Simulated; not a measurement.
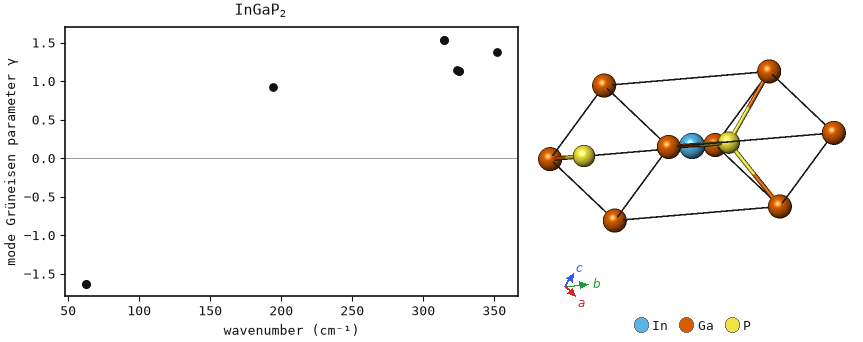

Method: mode Grüneisen parameters, minus d ln(frequency) over d ln(volume), from cells at 0.98 and 1.02 times the rest volume with shape and atoms relaxed, modes matched by rank; plane waves with PAW datasets, Γ-centred k mesh. Level: PBEsol, no spin polarisation.

- wave cutoff: 420 eV
- k mesh: 12×12×12
- occupations: fixed
- phonon method: linear response
- q mesh: 1×1×1

The given structure:
```
CELL_PARAMETERS angstrom
1.99947 1.15440 6.56143
-1.99947 1.15440 6.56143
0.00000 -2.30879 6.56143
ATOMIC_POSITIONS crystal
In 0.50072 0.50072 0.50072
Ga 0.00006 0.00006 0.00006
P 0.11936 0.11936 0.11936
P 0.62986 0.62986 0.62986
```

Caption: Mode Grüneisen parameters against frequency for InGaP₂, space group R3m (No. 160). The cell is drawn beside the plot.

They run from −1.63 to 1.54; 2 of the 9 modes have negative values and soften under compression.

Keep in mind: a crossing between the sampled k points may be missed; response not fully shown to be converged on the k mesh.

Run times: 5 of the runs behind this took 88 s to 16 min of wall time each (median 6 min), on 2 threads of Arm Neoverse V2 or Intel Xeon at 2.5 GHz (Skylake/Cascade Lake). The hosts were shared with other jobs. The program was a development build.
